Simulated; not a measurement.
Read the following structure.

```yaml
crystal:
  lattice:
    - [3.14103, 0.00000, 0.00000]
    - [-1.57051, 2.72021, 0.00000]
    - [0.00000, 0.00000, 11.30740]
  atoms:
    - { symbol: Hf, position: [0.66667, 0.33333, 0.89998] }
    - { symbol: Hf, position: [0.33333, 0.66667, 0.39998] }
    - { symbol: Hf, position: [0.66667, 0.33333, 0.60002] }
    - { symbol: Hf, position: [0.33333, 0.66667, 0.10002] }
    - { symbol: S, position: [0.00000, 0.00000, 0.75000] }
    - { symbol: S, position: [0.00000, 0.00000, 0.25000] }
```

Q: What does this file describe?

A: The material is Hf$_{2}$S. The structure has P6_3/mmc (No. 194) symmetry and a primitive hexagonal lattice. Atoms per cell: 6 (4 Hf, 2 S). The numbers of neighbours within bonding distance are Hf 12 and S 6. Some metal-metal contacts may not be counted.

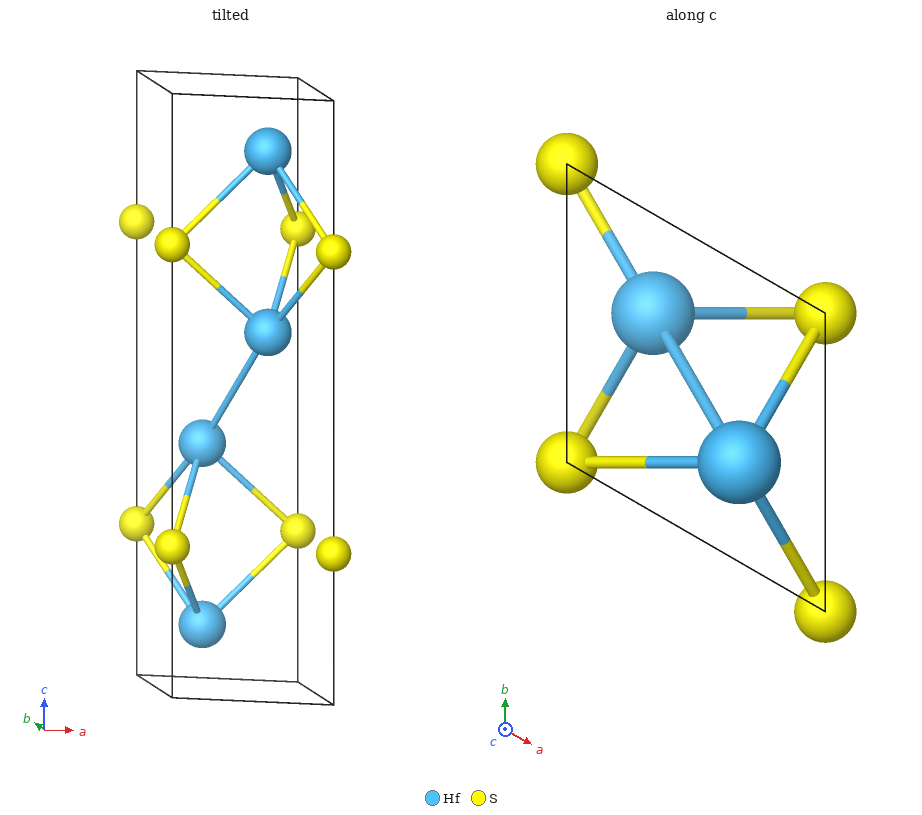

The crystal in a ball-and-stick representation, seen slightly off an axis and along the c axis. The lines enclose the conventional unit cell; boundary atoms appear with their images.

Source of the structure: a structure listed in the Materials Project. It was relaxed with the program, DFT LDA, scalar-relativistic, plane waves, PAW under a constraint or pressure on the cell, so some stress remains.

At this level of theory the cell isn't at rest (compressed, at 25 GPa), so its distances can differ from those at equilibrium, the more so the softer the solid.

The LDA cell relaxation behind this (6 atoms in its input) took 99 s of wall time on 2 threads of Intel Xeon Platinum 8375C (Ice Lake), with a peak memory of 0.68 GiB. Launch command: `dft run input.yaml --threads 2 --pin off --max-ram 6144MiB --backend cpu --events-out ev --progress --plain --runs-dir out`. The host was shared, and the program was a development build.
